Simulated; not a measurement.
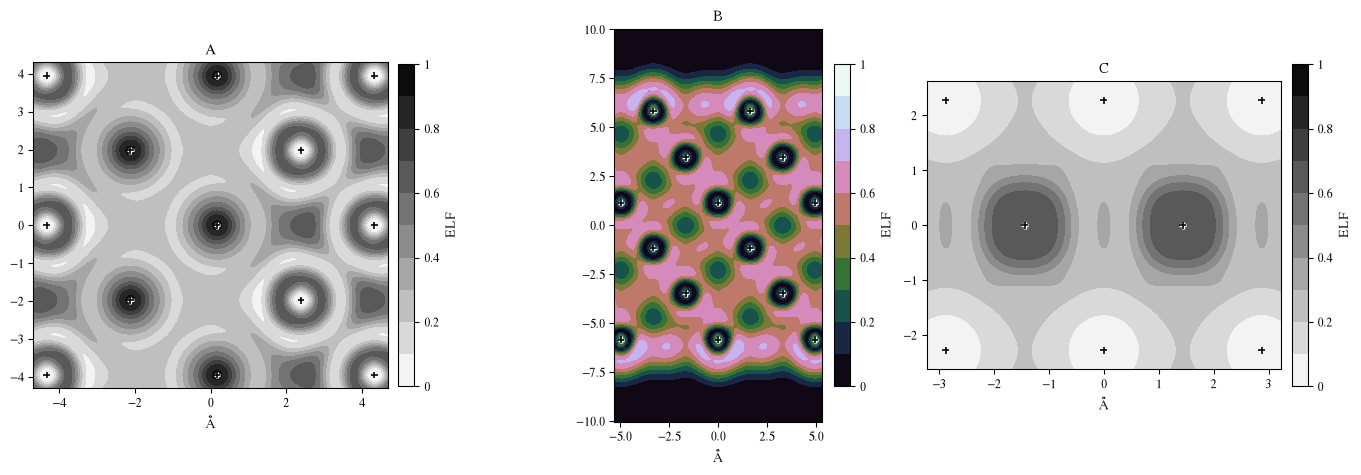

The ELF of 3 systems, each on a plane through atoms (crosses mark nuclei in the plane).

Method: DFT PBE, scalar-relativistic, plane waves, PAW.

System 1: TiCd, the (110) plane of the conventional cell. Space group P4/nmm; changed on purpose from its base cell (volume × 0.88, shape and atoms relaxed); computed pressure about 14 GPa in this cell; computed without spin polarisation.

```
Ti Cd
1.0
     2.79395    0.00000    0.00000
     0.00000    2.79395    0.00000
     0.00000    0.00000    8.65840
Ti Cd
2 2
Direct
  0.00000 0.50000 0.61205
  0.50000 0.00000 0.38795
  0.00000 0.50000 0.13193
  0.50000 0.00000 0.86807
```

System 2: ZnPt, the (011̄) plane of the conventional cell. Space group P4/mmm.

```xyz
2
Lattice="2.8773 0.0000 0.0000 0.0000 2.8773 0.0000 0.0000 0.0000 3.5253" Properties=species:S:1:pos:R:3 pbc="T T T"
Zn    1.4387    1.4387    1.7627
Pt    0.0000    0.0000    0.0000
```

System 3: Al (slab), the (110) plane of the calculation cell, a cut from vacuum to vacuum. 

```xyz
6
Lattice="2.8577 0.0000 0.0000 -1.4289 2.4749 0.0000 0.0000 0.0000 26.6667" Properties=species:S:1:pos:R:3 pbc="T T T"
Al    1.4289    0.8250    7.4989
Al    0.0000    1.6499    9.8589
Al    0.0000    0.0000   12.1696
Al    1.4289    0.8250   14.4971
Al    0.0000    1.6499   16.8077
Al    0.0000    0.0000   19.1677
```

> Which map belongs to which system?

Panel A is system 1, TiCd: the plane holds Ti and Cd. Ti–Ti (2.77 Å): the ELF is about 0.25 at the midpoint (no localised pair shows between them). Panel B is system 3, Al: the plane holds Al. Al–Al (2.84 Å): the ELF peaks at about 0.65 between the atoms. Panel C is system 2, ZnPt: the plane holds Zn and Pt. Zn–Pt (2.69 Å): the ELF is about 0.30 at the midpoint (no shared electron pair shows on this line).

Wall times: PBE relaxation (6 atoms), 19 s on one thread of AMD EPYC 7R13 (Zen 3); PBE cell relaxation (2 atoms), 39 s on one thread of Arm Neoverse V1; PBE fixed-volume relaxation (4 atoms), 65 s on one thread of AMD EPYC 7R13 (Zen 3). Launch command: `dft run input.yaml --threads 1 --pin off --max-ram 2560MiB --backend cpu --events-out ev --progress --plain --runs-dir out`. The times give a sense of scale, and aren't a controlled comparison. The hosts were shared with other jobs. The program was a development build.
